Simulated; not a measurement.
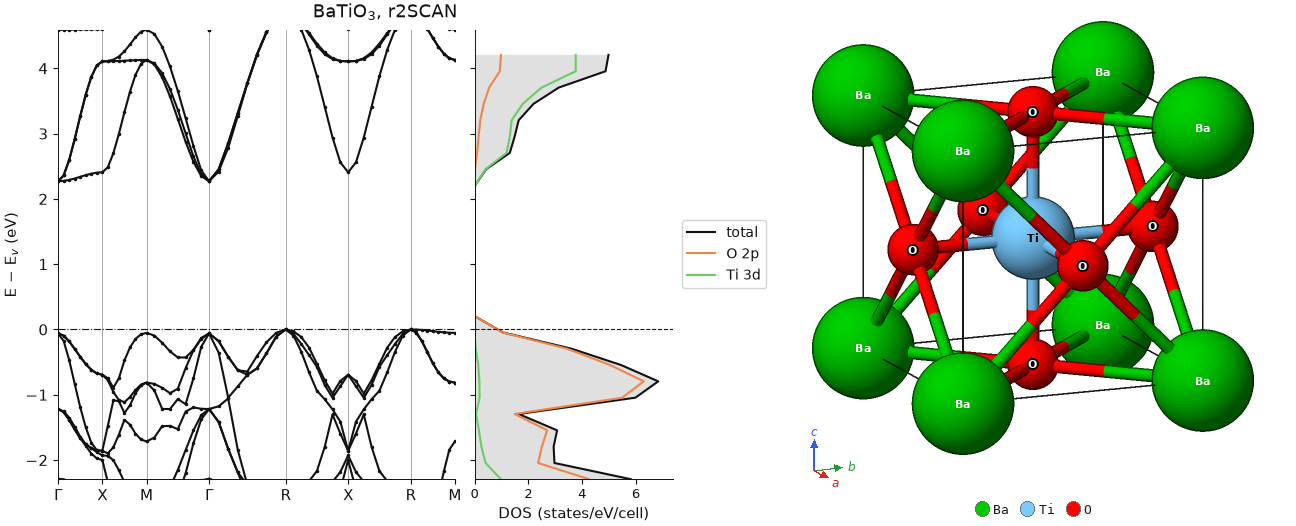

Write a caption that states what the plot shows.

Band structure and density of states of BaTiO3, space group Pm-3m (No. 221), 5 atoms in the cell, a database entry, rescaled, beside the structure. Level of theory: DFT with r2SCAN, PAW plane waves, no spin polarisation, 7×7×7 k mesh, 500 eV cutoff, Gaussian smearing of 0.011 eV. Energies are counted from the top of the valence band. The path runs straight from each named point to the next. The partial curves are projected on Löwdin-orthogonalised atomic shells.

The bands leave a gap. The gap along this path is 2.27 eV and indirect, from the valence-band top at R to the conduction-band bottom at Γ; the smallest direct gap is 2.33 eV, at Γ. Three bands meet at the valence-band top at R: it is triply degenerate (spin aside). The direct gaps are 3.10 eV at X, 2.33 eV at Γ and 4.18 eV at M. By projected weight, the top eV of the valence band is O 2p almost alone; the bottom eV of the conduction band is Ti 3d almost alone. The gap is of charge-transfer type, from anion p to metal d states.

The cell is at 8 GPa in this functional.

Run time: the run behind this (5 atoms in its input) needed 52 s on one thread (processor not recorded). The program was a development build.
